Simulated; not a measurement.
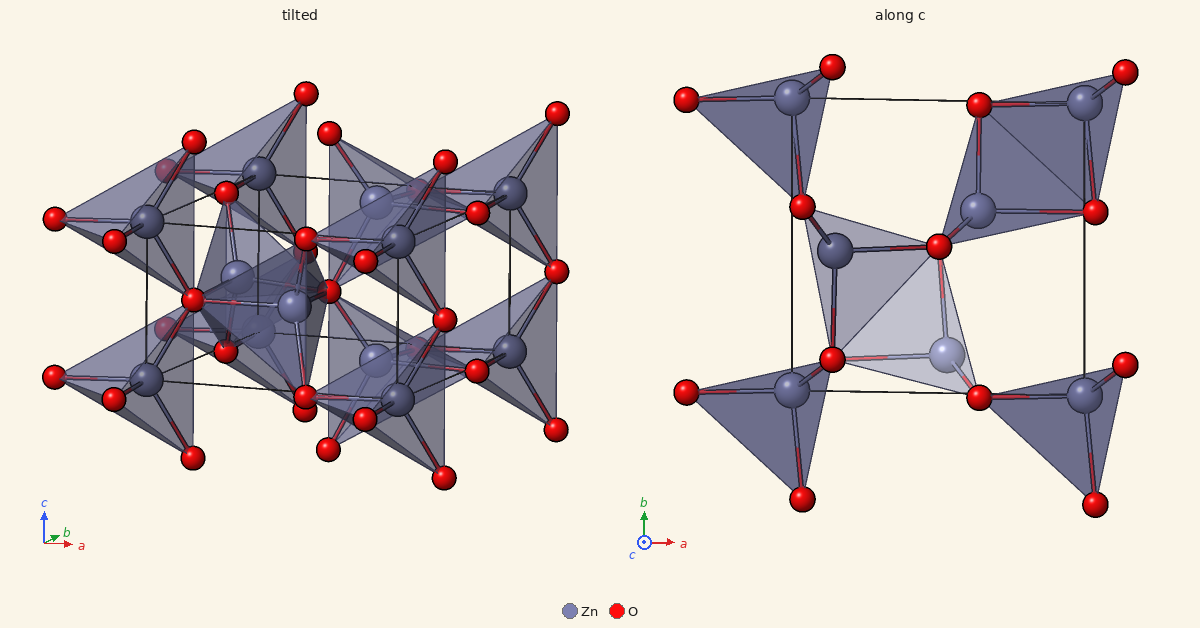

Polyhedral model, viewed slightly off an axis and along the c axis. The lines enclose the unit cell; boundary atoms appear with their images. A few atoms beyond the faces are included. Cell: a = 5.554 Å, b = 5.547 Å, c = 3.223 Å, α = 89.45°, β = 89.51°, γ = 91.04°.

This is ZnO. The structure is triclinic, space group P1. With Z = 4, the cell contains 4 Zn, 4 O. The polyhedra are ZnO4 tetrahedra; they share corners and edges. Each Zn has four O in a distorted tetrahedral arrangement at about 1.8 to 2.2 Å. O is linked to four Zn at about 1.8 to 2.2 Å. The bonds build a three-dimensional framework.

Its origin is a structure listed in the Materials Project. The cell was then strained or its atoms displaced on purpose. It was run through an electronic-structure code as a DFT input.

At this level of theory the cell isn't at rest (compressed, at 7 GPa and force components up to 2.2 eV/Å), so its distances can differ from those at equilibrium, the more so the softer the solid.

A run of the PBE single point behind this (8 atoms in its input) needed 16 s of wall time on 2 threads of Intel Xeon at 2.7 GHz, with a peak memory of 0.5 GiB. The host was shared, so the time is rough. The program was a development build.
